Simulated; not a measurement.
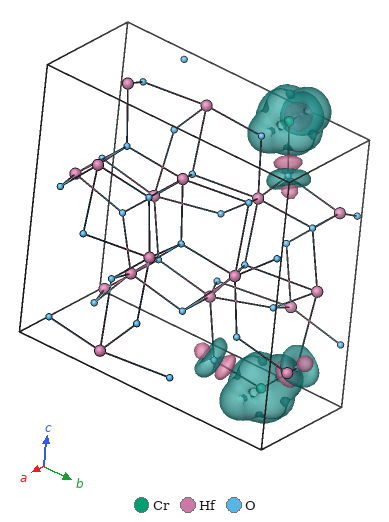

Hf15CrO32 (cell with a defect). Isosurfaces of the spin density (up minus down) at +0.015 (teal) and −0.015 e/Å³ (pink), seen slightly off an axis. Sticks mark near contacts.

Spin-polarised.

Level of theory: DFT PBE, scalar-relativistic, plane waves, PAW.

In a PAW calculation such maps are meaningful between the atoms, not at the nuclei.

> Describe the spin distribution.

The largest spin moments sit on Cr: +1.5 μB in one cell of 48 atoms: a single local moment. The cell of the calculation (48 atoms) carries 2.0 μB of net spin moment.

The PBE relaxation behind this (48 atoms in its input) took 17 min of wall time on 4 threads of Arm Neoverse V1, with a peak memory of 4.2 GiB. The host was shared with other jobs. The program was a development build.
